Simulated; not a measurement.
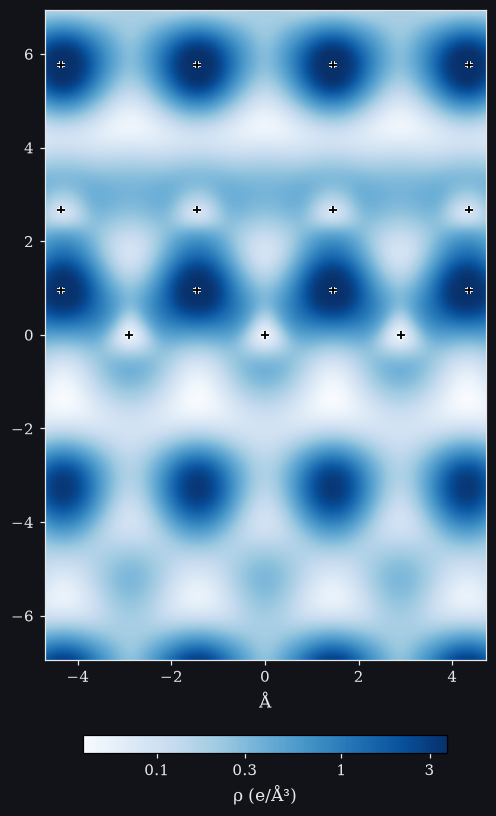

The valence charge density (pseudo) on a plane through atoms (crosses mark nuclei in the plane).

Level of theory: DFT, PBE, plane waves, PAW.

Candidates:
A. BaH₂, a = 6.81 Å, b = 4.15 Å, c = 7.86 Å, α = 90.00°, β = 90.00°, γ = 90.00°. Space group Pnma; a cell that goes back to a database of computed crystals (as listed there, or changed since), not necessarily the ambient phase; started from the database structure prototype, which need not be the ambient phase.
B. LiNbO₃, a = 5.19 Å, b = 5.55 Å, c = 8.99 Å, α = 74.34°, β = 90.00°, γ = 62.13°. Space group R3c; a cell that goes back to a database of computed crystals (as listed there, or changed since), not necessarily the ambient phase; started from the database structure prototype, which need not be the ambient phase.
C. Si₃N₄, a = 7.61 Å, b = 7.61 Å, c = 2.91 Å, α = 90.00°, β = 90.00°, γ = 120.00°. Space group P6₃/m; a cell that goes back to a database of computed crystals (as listed there, or changed since), not necessarily the ambient phase; started from the database structure prototype, which need not be the ambient phase; computed pressure about 6 GPa in this cell.

Question: Which candidate gave the map?

Answer: Candidate C: Si₃N₄ on the (110) plane of the conventional cell, which holds Si and N. Si–N (1.73 Å): ρ is about 1.1 e/Å³ halfway.

Wall times: PBE band structure (2 runs, 12 to 14 atoms), 5.5 to 23 s each; PBE relaxation (20 atoms), 3.4 min. They ran on one NVIDIA H100 GPU, with 2 threads of AMD EPYC 7R13 (Zen 3). This isn't a like-for-like benchmark. The hosts were shared, and the program was a development build.
